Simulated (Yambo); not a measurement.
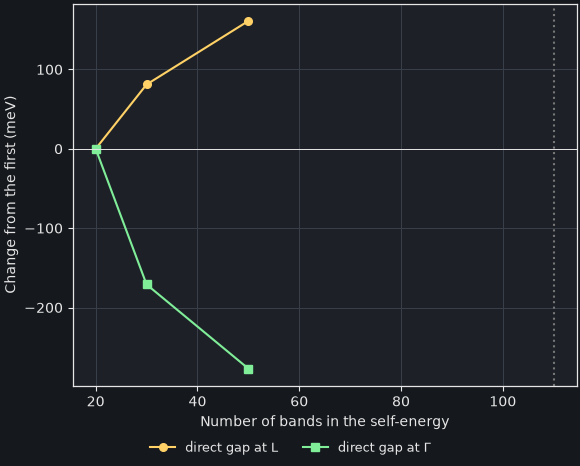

G0W0 gaps of rocksalt PbS, space group Fm-3m (No. 225), 2 atoms in the primitive cell (cubic a = 5.931 Å) as the number of bands in the self-energy is raised, all else fixed. Method: PBE, PseudoDojo 0.4.1 SR PBE standard, no spin polarisation, no spin-orbit coupling, 6×6×6 k mesh, 762 eV cutoff, fixed occupations (Yambo).

```csv
number of bands in the self-energy,direct gap at L (eV),direct gap at Γ (eV)
20,0.146,7.982
30,0.227,7.811
50,0.307,7.705
```

Estimate the values at 110 (dotted line), and the limit.

Lines in 1/N (N being the number of bands in the self-energy) through the last three points give 0.362 eV for the direct gap at L and 7.598 eV for the direct gap at Γ. The run gives 0.368 and 7.663 eV. The same form through the last three runs, this one included, points to 0.42 and 7.60 eV in the limit of this setting, but the form missed the last run by 0.07 eV, so that limit is no better.

The potentials hold a filled d shell without the s and p states of that shell, which can shift GW and Hartree-Fock gaps by tenths of an eV. Spin-orbit coupling is left out, which matters for Pb. The settings that aren't varied aren't converged either.

Time and hardware: 4 timed runs behind this (inputs of 2 atoms) took 15 s to 11 min of wall time each, on one thread of Arm Neoverse V1. The hosts were shared with other jobs, which can slow a run. The ground-state runs before Yambo's aren't counted.
